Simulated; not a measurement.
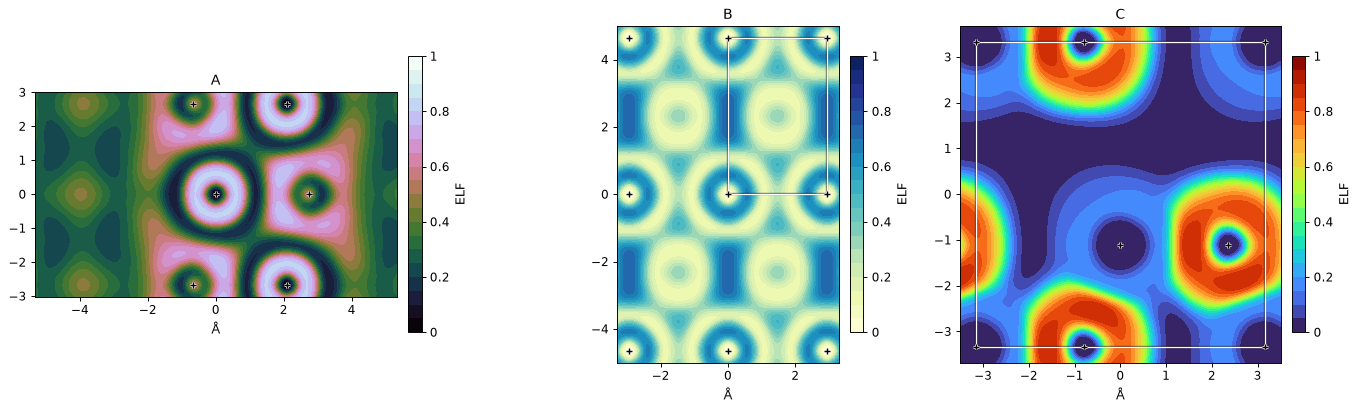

The electron localisation function of 3 systems, each on a plane through atoms (crosses mark nuclei in the plane).

Computed with DFT PBE, scalar-relativistic, plane waves, PAW.

System 1: Ti, the (100) plane of the conventional cell. Space group P6₃/mmc; a cell that goes back to a database of computed crystals (as listed there, or changed since), not necessarily the ambient phase; computed without spin polarisation.

```
CELL_PARAMETERS angstrom
2.93905 0.00000 0.00000
-1.46953 2.54529 0.00000
0.00000 0.00000 4.64936
ATOMIC_POSITIONS crystal
Ti 0.33333 0.66667 0.25000
Ti 0.66667 0.33333 0.75000
```

System 2: ZnS, the (110) plane of the conventional cell. Space group P6₃mc; a cell that goes back to a database of computed crystals (as listed there, or changed since), not necessarily the ambient phase.

```xyz
4
Lattice="3.8441 0.0000 0.0000 -1.9220 3.3291 0.0000 0.0000 0.0000 6.3046" Properties=species:S:1:pos:R:3 pbc="T T T"
Zn    0.0000    2.2194    0.0017
Zn    1.9221    1.1097    3.1540
S     0.0000    2.2194    2.3625
S     1.9221    1.1097    5.5149
```

System 3: ZrSi, the (101) plane of the conventional cell. Space group Cmcm.

Match each panel to its system.

Panel A is system 3, ZrSi: the plane holds Zr and Si. Zr–Si (2.75 Å): the ELF peaks at about 0.70 in the valence shell of Si, 0.9 Å from its nucleus, and is about 0.30 at the midpoint. Panel B is system 1, Ti: the plane holds Ti. Ti–Ti (2.94 Å): the ELF is about 0.25 at the midpoint (no localised pair shows between them). Panel C is system 2, ZnS: the plane holds Zn and S. Zn–S (2.36 Å): the ELF peaks at about 0.90 in the valence shell of S, 0.8 Å from its nucleus, and is about 0.55 at the midpoint.

Run times: 3 timed runs behind this (PBE cell relaxation; inputs of 2 to 4 atoms) took 2.8 s to 2 min of wall time each, on 1 to 8 threads of various Arm Neoverse and Intel Xeon processors. Launch command of the longest: `dft run input.yaml --threads 1 --pin off --max-ram 2560MiB --backend cpu --events-out ev --progress --plain --runs-dir out`. The hosts were shared, and the program was a development build.
